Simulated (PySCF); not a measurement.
# Single-point calculation of AgCl

System: AgCl (Fm-3m, 2 atoms in the cell).
Method: Kohn-Sham DFT of a periodic cell in Gaussian orbitals, LDA, DZVP-MOLOPT-SR/GTH-PBE, no spin polarisation (PySCF 2.14.0).

The structure derives from an entry of the Crystallography Open Database. Its volume is 1.02 times that of the source entry. It belongs to a series of runs on one base structure; here: volume scaled by 1.02.

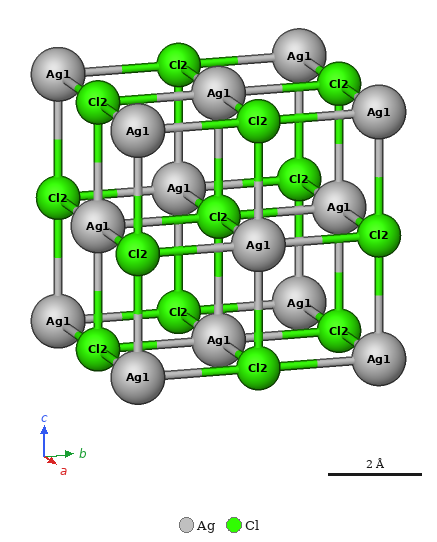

**Figure 1.** The structure as given in the input (ball-and-stick view of the cell 4 times as large as that of the calculation, set on its symmetry axes, seen slightly off an axis; atoms are numbered from 1 in the order of the input). An atom can appear more than once, as a periodic image. Near neighbours in the periodic cell (some may lie outside the picture): Ag has 6 Cl at 2.75 Å; Cl has 6 Ag at 2.75 Å.

### Results in brief

- outcome: converged
- space group (tolerance 0.01 Å): Fm-3m (225)
- electrons treated: 18
- free energy: −1412.0415 eV
- total energy: −1412.0411 eV
- Fermi energy: 7.035 eV
- gap on the k-point mesh: 0.50 eV
- hardware: 4 threads of AMD EPYC (Zen 3), 128 GiB of memory available, shared host
- wall time: 63 s (CPU time 3.8 min)
- peak memory: 1.3 GiB

### The input
```python
import json
import numpy as np
from pyscf.pbc import gto, scf, dft, df
from pyscf.pbc.tools import pyscf_ase
from ase.spacegroup import crystal

atoms = crystal(['Ag', 'Cl'], [[0.0, 0.0, 0.0], [0.5, 0.0, 0.0]],
                spacegroup=225, setting=1, cellpar=[5.50622622, 5.50622622, 5.50622622, 90.0, 90.0, 90.0], primitive_cell=True)  # Fm-3m: Ag 4a, Cl 4b
cell = pyscf_ase.cell_from_ase(atoms)
cell.basis = {'Ag': 'DZVP-MOLOPT-SR-GTH-q11', 'Cl': 'DZVP-MOLOPT-SR-GTH-q7'}
cell.pseudo = {'Ag': 'GTH-PBE-q11', 'Cl': 'GTH-PBE-q7'}
cell.ke_cutoff = 77  # hartree
cell.exp_to_discard = 0.02
cell.precision = 1e-08
cell.max_memory = 5880  # MB
cell.verbose = 4
cell.build()

res = {}
kpts = cell.make_kpts([4, 4, 4])
mf = dft.KRKS(cell, kpts, xc='LDA_X,LDA_C_PW')
mf = mf.multigrid_numint()
mf = mf.smearing(sigma=0.00183747, method='fermi')  # hartree
mf.conv_tol = 1e-07
mf.max_cycle = 60

atoms.calc = pyscf_ase.PySCF(method=mf)
print('ASE energy = %.8f eV' % atoms.get_potential_energy())
mf = atoms.calc.method_scan
res.update(converged=bool(mf.converged), e_tot=mf.e_tot, nelec=cell.nelectron, nao=cell.nao, mesh=list(map(int, cell.mesh)), a=cell.lattice_vectors().tolist(), coords=cell.atom_coords().tolist(),
           mo_energy=[np.real(x).tolist() for x in mf.mo_energy], mo_occ=[np.real(x).tolist() for x in mf.mo_occ])
res.update(e_free=mf.e_free, e_zero=mf.e_zero)
res.update(kpts=cell.get_scaled_kpts(kpts).tolist())
res['parts'] = {k: float(np.real(v)) for k, v in mf.scf_summary.items() if np.isscalar(v)}
json.dump(res, open('results.json', 'w'))
if not mf.converged:
    raise SystemExit('SCF not converged')

print('levels (eV)')
for i, kp in enumerate(res['kpts'][:40]):
    print('k %7.4f %7.4f %7.4f  ' % tuple(kp), ' '.join('%.3f' % (x * 27.211386) for x in res['mo_energy'][i][:14]))

# Mulliken populations
dm, s = np.asarray(mf.make_rdm1()), np.asarray(mf.get_ovlp())
sites = cell.aoslice_by_atom()[:, 2:]
tot = np.einsum('kij,kji->i', dm, s).real / len(kpts)
res['mulliken'] = [cell.atom_charge(i) - tot[a0:a1].sum() for i, (a0, a1) in enumerate(sites)]
print('Mulliken charges', np.round(res['mulliken'], 5))
res['done'] = True
json.dump(res, open('results.json', 'w'))
```

Launch command:
```bash
OMP_NUM_THREADS=4 python -u run.py > log
```

### Log
```
Discarded 0 diffused primitive functions, 0 contracted functions

PySCF version 2.14.0

[INPUT] verbose = 4
[INPUT] num. atoms = 2
[INPUT] num. electrons = 18
[INPUT] charge = 0
[INPUT] spin (= nelec alpha-beta = 2S) = 0
[INPUT] symmetry False subgroup None
[INPUT] Mole.unit = angstrom
[INPUT] Symbol           X                Y                Z      unit          X                Y                Z       unit  Magmom
[INPUT]  1 Ag     0.000000000000   0.000000000000   0.000000000000 AA    0.000000000000   0.000000000000   0.000000000000 Bohr   0.0
[INPUT]  2 Cl     2.753113110000   2.753113110000   2.753113110000 AA    5.202629767850   5.202629767850   5.202629767850 Bohr   0.0

nuclear repulsion = -45.5176256592146
number of shells = 7
number of NR pGTOs = 116
number of NR cGTOs = 38
basis = {'Ag': 'DZVP-MOLOPT-SR-GTH-q11', 'Cl': 'DZVP-MOLOPT-SR-GTH-q7'}
ecp = {}
lattice vectors  a1 [0.000000000, 5.202629768, 5.202629768]
                 a2 [5.202629768, 0.000000000, 5.202629768]
                 a3 [5.202629768, 5.202629768, 0.000000000]
dimension = 3
low_dim_ft_type = None
Cell volume = 281.643
exp_to_discard = 0.02
rcut = 32.480073214940184 (nimgs = [6 6 6])
precision = 1e-08
pseudo = {'Ag': 'GTH-PBE-q11', 'Cl': 'GTH-PBE-q7'}
ke_cutoff = 77
    = [31 31 31] mesh (29791 PWs)
Create scanner for <class 'pyscf.pbc.scf.smearing.SmearingKRKS'>
Set new lattice vectors
[[0.         2.75311311 2.75311311]
 [2.75311311 0.         2.75311311]
 [2.75311311 2.75311311 0.        ]]
New geometry
   1 Ag     0.000000000000   0.000000000000   0.000000000000 AA    0.000000000000   0.000000000000   0.000000000000 Bohr
   2 Cl     2.753113110000   2.753113110000   2.753113110000 AA    5.202629767850   5.202629767850   5.202629767850 Bohr
Discarded 0 diffused primitive functions, 0 contracted functions

******** <class 'pyscf.scf.hf.SmearingKRKS_Scanner'> ********
method = SmearingKRKS_Scanner
initial guess = minao
damping factor = 0
level_shift factor = 0
DIIS = <class 'pyscf.scf.diis.CDIIS'>
diis_start_cycle = 1
diis_space = 8
diis_damp = 0
SCF conv_tol = 1e-07
SCF conv_tol_grad = None
SCF max_cycles = 60
direct_scf = True
direct_scf_tol = 1e-13

******** PBC SCF flags ********
N kpts = 64
Exchange divergence treatment (exxdiv) = ewald
    madelung (= occupied orbital energy shift) = 0.11015732136194427
    Total energy shift due to Ewald probe charge = -1/2 * Nelec*madelung = -0.991415892257
Smearing method = fermi
DF object = <pyscf.pbc.df.fft.FFTDF object>
XC functionals = LDA_X,LDA_C_PW
small_rho_cutoff = 0
Uniform grid, mesh = [31 31 31]
Set gradient conv threshold to 0.000316228
nelec by numeric integration = 18.000000000043137
init E= -51.8841813234402
    sigma = 0.00183747  Optimized mu = 0.278190452992  entropy = 0.118848196051
nelec by numeric integration = 18.000000000000004
    Total E(T) = -51.8815808709616  Free energy = -51.8817992509564  E0 = -51.881690060959
cycle= 1 E= -51.8815808709616  delta_E= 0.0026  |g|= 0.978  |ddm|= 19.8
    sigma = 0.00183747  Optimized mu = 0.243639856918  entropy = 7.16153095768e-05
nelec by numeric integration = 17.999999999999996
    Total E(T) = -51.878635531144  Free energy = -51.878635662735  E0 = -51.8786355969395
cycle= 2 E= -51.878635531144  delta_E= 0.00295  |g|= 1.41  |ddm|= 17.7
    sigma = 0.00183747  Optimized mu = 0.25670737144  entropy = 0.00552035095103
nelec by numeric integration = 18.0
    Total E(T) = -51.8912923355387  Free energy = -51.8913024790179  E0 = -51.8912974072783
cycle= 3 E= -51.8912923355387  delta_E= -0.0127  |g|= 0.194  |ddm|= 9.52
    sigma = 0.00183747  Optimized mu = 0.258334373007  entropy = 0.00795134862462
nelec by numeric integration = 17.999999999999996
    Total E(T) = -51.8915514058538  Free energy = -51.8915660162183  E0 = -51.891558711036
cycle= 4 E= -51.8915514058538  delta_E= -0.000259  |g|= 0.0217  |ddm|= 0.395
    sigma = 0.00183747  Optimized mu = 0.258524376024  entropy = 0.00838416876493
nelec by numeric integration = 18.00000000000001
    Total E(T) = -51.8915534008915  Free energy = -51.8915688065501  E0 = -51.8915611037208
cycle= 5 E= -51.8915534008915  delta_E= -2e-06  |g|= 0.000262  |ddm|= 0.11
    sigma = 0.00183747  Optimized mu = 0.258528852037  entropy = 0.00839837716659
nelec by numeric integration = 18.000000000000007
    Total E(T) = -51.8915533755902  Free energy = -51.8915688073563  E0 = -51.8915610914732
cycle= 6 E= -51.8915533755902  delta_E= 2.53e-08  |g|= 1.36e-05  |ddm|= 0.00257
    sigma = 0.00183747  Optimized mu = 0.25852878783  entropy = 0.00839835974927
```

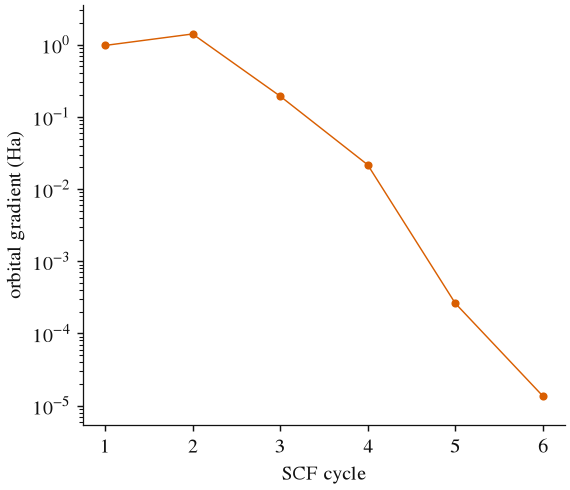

**Figure 2.** Convergence of the self-consistent field: orbital gradient against the SCF cycle. The residual falls almost steadily, with no more than small rises.

```
nelec by numeric integration = 18.0
    Total E(T) = -51.8915533756209  Free energy = -51.891568807355  E0 = -51.8915610914879
Extra cycle  E= -51.8915533756209  delta_E= -3.07e-11  |g|= 2.05e-05  |ddm|= 8.77e-05
converged SCF energy = -51.8915533756209
ASE energy = -1412.04109008 eV
levels (eV)
k  0.0000  0.0000  0.0000   -8.608 4.127 4.127 4.127 4.152 4.152 4.243 4.243 4.243 7.225 17.376 17.376 17.376 20.030
k  0.0000  0.0000  0.2500   -8.381 2.230 2.827 2.827 4.330 4.330 4.590 5.858 5.858 9.353 14.378 15.691 15.691 19.026
k  0.0000  0.0000  0.5000   -8.125 1.094 2.314 2.314 4.545 4.545 4.875 6.727 6.727 10.604 13.297 14.229 14.229 22.686
k -0.0000 -0.0000  0.7500   -8.381 2.230 2.827 2.827 4.330 4.330 4.590 5.858 5.858 9.353 14.378 15.691 15.691 19.026
k -0.0000  0.2500  0.0000   -8.381 2.230 2.827 2.827 4.330 4.330 4.590 5.858 5.858 9.353 14.378 15.691 15.691 19.026
k  0.0000  0.2500  0.2500   -8.332 1.947 3.458 3.458 3.938 4.257 4.866 4.866 5.248 9.935 13.985 15.199 16.909 16.909
k  0.0000  0.2500  0.5000   -8.116 1.720 2.412 2.679 4.272 4.597 4.788 5.602 5.673 10.495 13.098 14.756 16.024 18.742
k  0.0000  0.2500  0.7500   -8.168 1.590 2.390 2.694 4.430 4.525 4.947 4.966 6.646 11.481 12.804 14.241 14.875 19.031
k -0.0000  0.5000  0.0000   -8.125 1.094 2.314 2.314 4.545 4.545 4.875 6.727 6.727 10.604 13.297 14.229 14.229 22.686
k -0.0000  0.5000  0.2500   -8.116 1.720 2.412 2.679 4.272 4.597 4.788 5.602 5.673 10.495 13.098 14.756 16.024 18.742
k  0.0000  0.5000  0.5000   -8.101 2.035 3.430 3.430 3.751 4.364 4.676 4.676 4.756 8.768 14.429 15.200 18.179 18.179
k  0.0000  0.5000  0.7500   -8.116 1.720 2.412 2.679 4.272 4.597 4.788 5.602 5.673 10.495 13.098 14.756 16.024 18.742
k  0.0000  0.7500 -0.0000   -8.381 2.230 2.827 2.827 4.330 4.330 4.590 5.858 5.858 9.353 14.378 15.691 15.691 19.026
k  0.0000  0.7500  0.2500   -8.168 1.590 2.390 2.694 4.430 4.525 4.947 4.966 6.646 11.481 12.804 14.241 14.875 19.031
k  0.0000  0.7500  0.5000   -8.116 1.720 2.412 2.679 4.272 4.597 4.788 5.602 5.673 10.495 13.098 14.756 16.024 18.742
k  0.0000  0.7500  0.7500   -8.332 1.947 3.458 3.458 3.938 4.257 4.866 4.866 5.248 9.935 13.985 15.199 16.909 16.909
k  0.2500 -0.0000 -0.0000   -8.381 2.230 2.827 2.827 4.330 4.330 4.590 5.858 5.858 9.353 14.378 15.691 15.691 19.026
k  0.2500  0.0000  0.2500   -8.332 1.947 3.458 3.458 3.938 4.257 4.866 4.866 5.248 9.935 13.985 15.199 16.909 16.909
k  0.2500  0.0000  0.5000   -8.116 1.720 2.412 2.679 4.272 4.597 4.788 5.602 5.673 10.495 13.098 14.756 16.024 18.742
k  0.2500  0.0000  0.7500   -8.168 1.590 2.390 2.694 4.430 4.525 4.947 4.966 6.646 11.481 12.804 14.241 14.875 19.031
k  0.2500  0.2500  0.0000   -8.332 1.947 3.458 3.458 3.938 4.257 4.866 4.866 5.248 9.935 13.985 15.199 16.909 16.909
k  0.2500  0.2500  0.2500   -8.381 2.230 2.827 2.827 4.330 4.330 4.590 5.858 5.858 9.353 14.378 15.691 15.691 19.026
k  0.2500  0.2500  0.5000   -8.168 1.590 2.390 2.694 4.430 4.525 4.947 4.966 6.646 11.481 12.804 14.241 14.875 19.031
k  0.2500  0.2500  0.7500   -8.116 1.720 2.412 2.679 4.272 4.597 4.788 5.602 5.673 10.495 13.098 14.756 16.024 18.742
k  0.2500  0.5000  0.0000   -8.116 1.720 2.412 2.679 4.272 4.597 4.788 5.602 5.673 10.495 13.098 14.756 16.024 18.742
k  0.2500  0.5000  0.2500   -8.168 1.590 2.390 2.694 4.430 4.525 4.947 4.966 6.646 11.481 12.804 14.241 14.875 19.031
k  0.2500  0.5000  0.5000   -8.116 1.720 2.412 2.679 4.272 4.597 4.788 5.602 5.673 10.495 13.098 14.756 16.024 18.742
k  0.2500  0.5000  0.7500   -8.070 2.243 2.408 2.408 4.622 4.622 4.655 4.677 5.411 10.777 14.349 14.349 14.453 20.664
k  0.2500  0.7500  0.0000   -8.168 1.590 2.390 2.694 4.430 4.525 4.947 4.966 6.646 11.481 12.804 14.241 14.875 19.031
k  0.2500  0.7500  0.2500   -8.116 1.720 2.412 2.679 4.272 4.597 4.788 5.602 5.673 10.495 13.098 14.756 16.024 18.742
k  0.2500  0.7500  0.5000   -8.070 2.243 2.408 2.408 4.622 4.622 4.655 4.677 5.411 10.777 14.349 14.349 14.453 20.664
k  0.2500  0.7500  0.7500   -8.116 1.720 2.412 2.679 4.272 4.597 4.788 5.602 5.673 10.495 13.098 14.756 16.024 18.742
k  0.5000 -0.0000 -0.0000   -8.125 1.094 2.314 2.314 4.545 4.545 4.875 6.727 6.727 10.604 13.297 14.229 14.229 22.686
k  0.5000 -0.0000  0.2500   -8.116 1.720 2.412 2.679 4.272 4.597 4.788 5.602 5.673 10.495 13.098 14.756 16.024 18.742
k  0.5000  0.0000  0.5000   -8.101 2.035 3.430 3.430 3.751 4.364 4.676 4.676 4.756 8.768 14.429 15.200 18.179 18.179
k  0.5000  0.0000  0.7500   -8.116 1.720 2.412 2.679 4.272 4.597 4.788 5.602 5.673 10.495 13.098 14.756 16.024 18.742
k  0.5000  0.2500 -0.0000   -8.116 1.720 2.412 2.679 4.272 4.597 4.788 5.602 5.673 10.495 13.098 14.756 16.024 18.742
k  0.5000  0.2500  0.2500   -8.168 1.590 2.390 2.694 4.430 4.525 4.947 4.966 6.646 11.481 12.804 14.241 14.875 19.031
k  0.5000  0.2500  0.5000   -8.116 1.720 2.412 2.679 4.272 4.597 4.788 5.602 5.673 10.495 13.098 14.756 16.024 18.742
k  0.5000  0.2500  0.7500   -8.070 2.243 2.408 2.408 4.622 4.622 4.655 4.677 5.411 10.777 14.349 14.349 14.453 20.664
Mulliken charges [ 0.22488 -0.22488]
```
